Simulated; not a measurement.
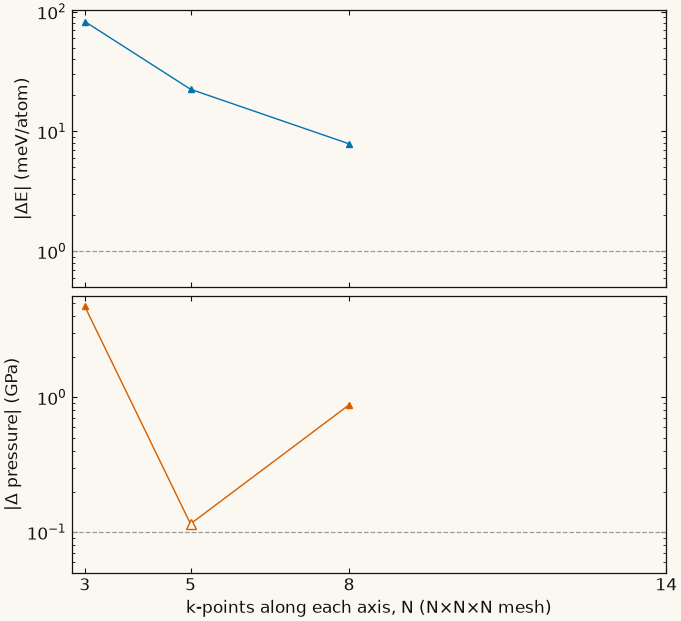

Convergence test: the k-point mesh is varied and all else is held.
ZrO (Fm-3m, 2 atoms in the cell); DFT, PBE, PAW with the program's default frozen-core files, scalar-relativistic; cutoff 420 eV, Fermi–Dirac smearing of 0.02 eV.
ΔE is the free energy less its value at the densest setting, 14×14×14.
Dashed lines or grey bands mark the tolerance: 1 meV/atom and 0.1 GPa.
On logarithmic panels, open markers lie below the reference value and filled ones above.

Q: What is enough for the free energy to 1 meV/atom?

A: The free energy at the last setting but one, 8×8×8, is still more than 1 meV/atom from the densest setting's value, so the scan doesn't show it converged. It is off by 83 meV/atom at 3×3×3, 22 meV/atom at 5×5×5 and 7.9 meV/atom at 8×8×8 (always above it).

Q: How does the pressure behave (tolerance 0.1 GPa)?

A: The pressure at the last setting but one, 8×8×8, is still more than 0.1 GPa from the densest setting's value, so the scan doesn't show it converged. It is off by 4.7 GPa at 3×3×3, 0.12 GPa at 5×5×5 and 0.88 GPa at 8×8×8.

Time and hardware: 4 timed runs behind this (inputs of 2 atoms) took 1.2 to 2 s of wall time each, on one thread (processor not recorded). Launch command: `dft run input.yaml --threads 1 --pin off --max-ram 2048MiB --backend cpu --events-out ev --progress --plain --runs-dir out`. The program was a development build.
